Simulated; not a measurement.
AlGaP2 (space group P-4m2, No. 115): the end point of a relaxation with the program, DFT PBEsol, scalar-relativistic, plane waves, PAW.

```
Al Ga P
1.0
     3.85908    0.00000    0.00000
     0.00000    3.85908    0.00000
     0.00000    0.00000    5.45235
Al Ga P
1 1 2
Direct
  0.50000 0.50000 0.50000
  0.00000 0.00000 0.00000
  0.00000 0.50000 0.24968
  0.50000 0.00000 0.75032
```

Bonds are taken as Al–P below 2.7 Å and Ga–P below 2.7 Å. The graph is simplified in the usual way: terminal and isolated atoms are pruned, two-connected atoms become edges.

Derive the underlying net.

The result is a uninodal 4-connected, three-periodic net: Al, Ga and P are 4-connected nodes. It is the dia net, known from diamond, zinc blende and cristobalite. It is a single net, without interpenetration.

```json
{"node": "Al, Ga and P", "links": "4", "point symbol": "6^6", "coordination sequence": "4 12 24 42 64 92 124 162"}
```

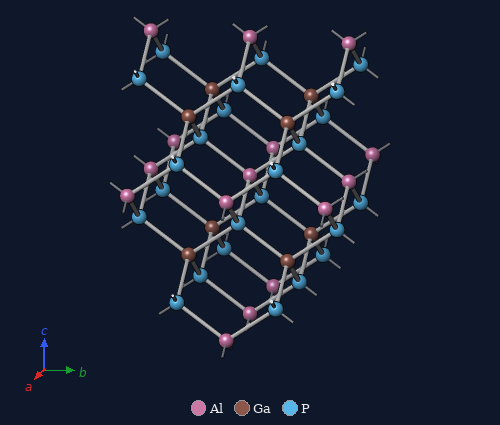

Nodes are coloured by element. Short stubs are edges that leave the cut-out.

A run of the PBEsol cell relaxation behind this (4 atoms in its input) took 46 s of wall time on one thread of Arm Neoverse V2, with a peak memory of 0.48 GiB. The host was shared, and the program was a development build.
